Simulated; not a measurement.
Start from this file.

```yaml
crystal:
  lattice:
    - [7.48603, 0.00000, 0.00000]
    - [0.00000, 7.48603, 0.00000]
    - [0.00000, 0.00000, 6.58862]
  atoms:
    - { symbol: Bi, position: [0.00000, 0.00000, 0.00000] }
    - { symbol: La, position: [0.50000, 0.00000, 0.25000] }
    - { symbol: O, position: [0.18086, 0.50000, 0.41824] }
    - { symbol: O, position: [0.50000, 0.32115, 0.16999] }
    - { symbol: O, position: [0.00000, 0.17885, 0.66999] }
    - { symbol: O, position: [0.81914, 0.50000, 0.41824] }
    - { symbol: O, position: [0.32115, 0.50000, 0.83001] }
    - { symbol: O, position: [0.00000, 0.68086, 0.08176] }
    - { symbol: O, position: [0.00000, 0.31914, 0.08176] }
    - { symbol: O, position: [0.17885, 0.00000, 0.33001] }
    - { symbol: V, position: [0.00000, 0.50000, 0.25000] }
    - { symbol: V, position: [0.00000, 0.00000, 0.50000] }
    - { symbol: Bi, position: [0.50000, 0.50000, 0.50000] }
    - { symbol: La, position: [0.00000, 0.50000, 0.75000] }
    - { symbol: O, position: [0.68086, 0.00000, 0.91824] }
    - { symbol: O, position: [0.00000, 0.82115, 0.66999] }
    - { symbol: O, position: [0.50000, 0.67885, 0.16999] }
    - { symbol: O, position: [0.31914, 0.00000, 0.91824] }
    - { symbol: O, position: [0.82115, 0.00000, 0.33001] }
    - { symbol: O, position: [0.50000, 0.18086, 0.58176] }
    - { symbol: O, position: [0.50000, 0.81914, 0.58176] }
    - { symbol: O, position: [0.67885, 0.50000, 0.83001] }
    - { symbol: V, position: [0.50000, 0.00000, 0.75000] }
    - { symbol: V, position: [0.50000, 0.50000, 0.00000] }
```

**Describe what this structure looks like.**

It has the composition LaV₂BiO₈. It is body-centred tetragonal, space group I-4m2 (No. 119). The cell has 24 atoms, namely 2 La, 4 V, 2 Bi, 16 O.

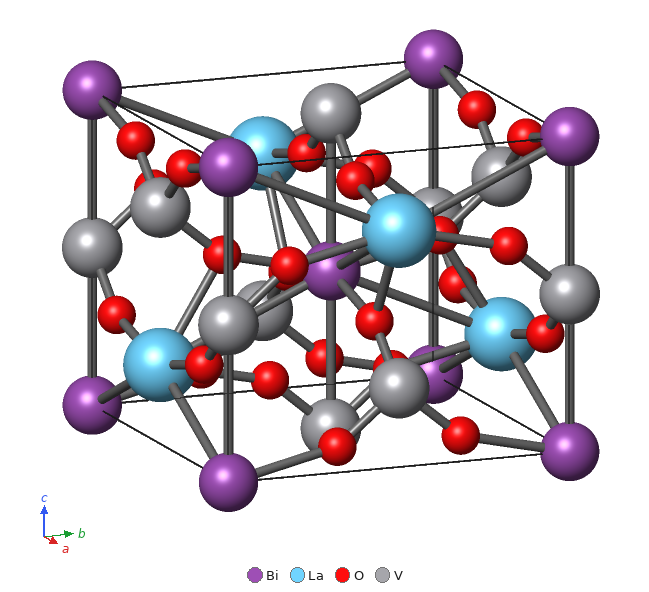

Ball-and-stick drawing of the structure, looking slightly off an axis. Atoms at the boundary of the conventional unit cell (the box) are drawn once for each face, edge or corner they touch. Colours: lanthanum blue, vanadium grey, bismuth purple, oxygen red.

Origin of the cell: a structure based on an entry of the Materials Project. Earlier steps of the study may have refined or changed the cell and positions. It was the input of a calculation with the program.

At this level of theory the cell isn't at rest (force components up to 0.6 eV/Å), so its distances can differ from those at equilibrium, the more so the softer the solid.

The PBE single point behind this (12 atoms in its input) took 2.4 s of wall time on 8 threads of Arm Neoverse V1, with a peak memory of 0.81 GiB. Command: `dft run input.yaml --threads 8 --pin off --max-ram 14336MiB --backend cpu --events-out ev --progress --plain --runs-dir out`. The host was shared, and the program was a development build.
